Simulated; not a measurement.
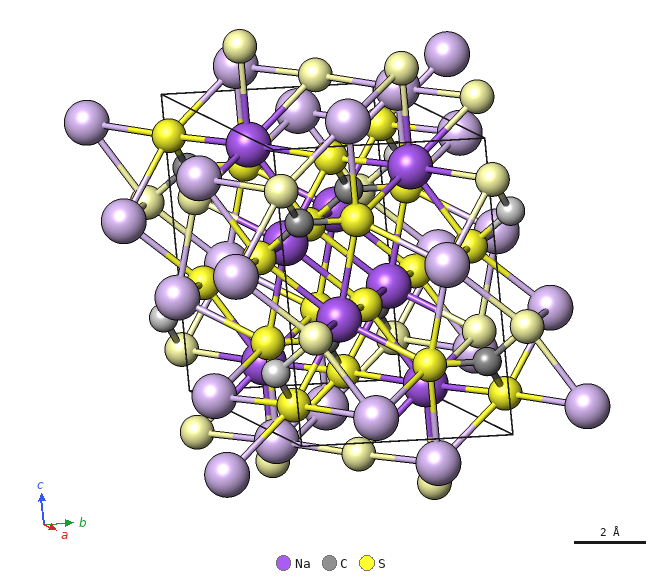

The crystal in a ball-and-stick representation, seen slightly off an axis. One conventional unit cell is outlined, and atoms on its boundary appear in each equivalent place. Atoms just outside the outline that bond to atoms inside are added, in fainter colours.

Describe the arrangement of the atoms.

The stoichiometry is Na$_{2}$CS$_{3}$. The structure has C2/c (No. 15) symmetry and a base-centred monoclinic lattice. Cell content 8 Na, 4 C, 12 S; Z = 4. Na bonds to six S at about 2.8 to 3.1 Å. The coordination shell of C holds three S in a trigonal planar arrangement at about 1.7 Å. Around each S lie four Na and one C (about 2.8 to 3.1 Å to Na, 1.7 Å to C). With all bonds counted the structure is a three-dimensional framework. Leaving out the bonds to Na, what remains is separate CS3 groups.

It goes back to a structure listed in the Materials Project. Earlier steps of the study may have refined or changed the cell and positions. The program was used for an electronic-structure calculation on it.

Timing: the PBE0 single point behind this (12 atoms in its input) needed 3.1 min of wall time on 8 threads of Arm Neoverse N1, with a peak memory of 4.9 GiB. The host was shared with other jobs. The program was a development build.
